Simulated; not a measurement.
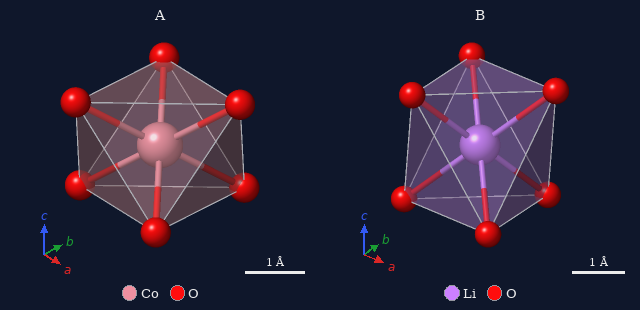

Coordination polyhedra in LiCoO₂ (R-3m). The shape measure S (0 to 100) is the computed least-squares distance from an ideal polyhedron; S = 0 means ideal. Source: the geometry relaxed in a fixed cell with the program, DFT PBE, scalar-relativistic, plane waves, PAW.

**Which coordination does each panel show?**

A. CoO6: a slightly distorted octahedron (coordination number 6, S = 0.27; next best trigonal prism, S = 16.5); mean bond 1.92 Å.
B. LiO6: a slightly distorted octahedron (coordination number 6, S = 0.42; next best trigonal prism, S = 15.2); mean bond 2.09 Å.

Cost: the PBE relaxation behind this (4 atoms in its input) took 13 s on one thread of Arm Neoverse V1, with a peak memory of 0.39 GiB. The host was shared with other jobs. The program was a development build.
